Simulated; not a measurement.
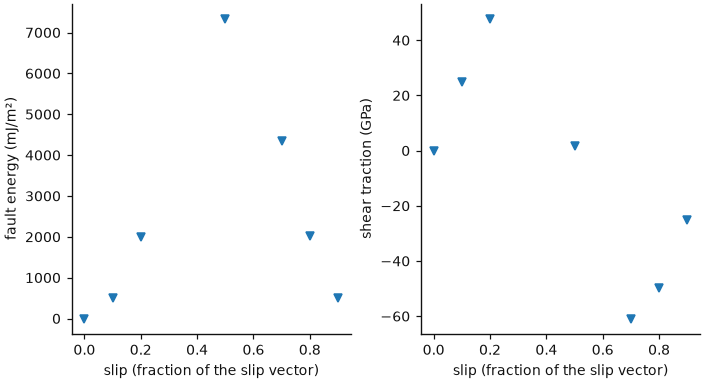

The plot gives the computed fault energy and shear traction against slip for BaTiO₃, space group R3m (No. 160).

Starting cell:
```
CELL_PARAMETERS angstrom
2.84005 -1.63971 -2.33143
0.00000 3.27941 -2.33143
8.52016 4.91912 6.99430
ATOMIC_POSITIONS crystal
Ba 0.99721 0.99721 0.75153
Ba 0.99721 0.99721 0.08486
Ba 0.99721 0.99721 0.41820
Ti 0.48375 0.48375 0.92268
Ti 0.48375 0.48375 0.25602
Ti 0.48375 0.48375 0.58935
O 0.51025 0.01984 0.91385
O 0.51025 0.01984 0.24718
O 0.51025 0.01984 0.58052
O 0.01984 0.51025 0.91385
O 0.01984 0.51025 0.24718
O 0.01984 0.51025 0.58052
O 0.51025 0.51025 0.07732
O 0.51025 0.51025 0.41065
O 0.51025 0.51025 0.74399
```

Computed with an electronic-structure code: rigid slide of a crystal across a plane by tilting cell vector c, one fault a cell, unrelaxed, by plane-wave density functional theory with PAW datasets, free energies less that of the undisturbed cell; scalar-relativistic. Level: r2SCAN, no spin polarisation.

wave cutoff 500 eV; k mesh 6×6×2; occupations Gaussian; smearing width 0.05 eV; k shift (0, 0, 0) (mesh steps); start relaxed; height of the cut 0 (fraction of cell vector c); slip vector (1, 0) (multiples of cell vectors a and b).

The points at slip 0.3, 0.4 and 0.6 are left out of the plot. What values does the calculation give there?

```
slip (fraction of the slip vector)  fault energy (mJ/m²)  shear traction (GPa)
                               0.3                4186.9                    59
                               0.4                6361.1                    44
                               0.6                6497.9                   -41
```

Timing: 10 of the runs behind this (r2SCAN single point; inputs of 15 atoms) took 24 to 37 s of wall time each (median 31 s), on 2 threads of Intel Xeon 6975P-C (Granite Rapids). Launch command: `dft run input.yaml --threads 2 --pin off --max-ram 5120MiB --backend cpu --events-out ev --progress --plain --runs-dir out`. The hosts were shared with other jobs. The program was a development build.
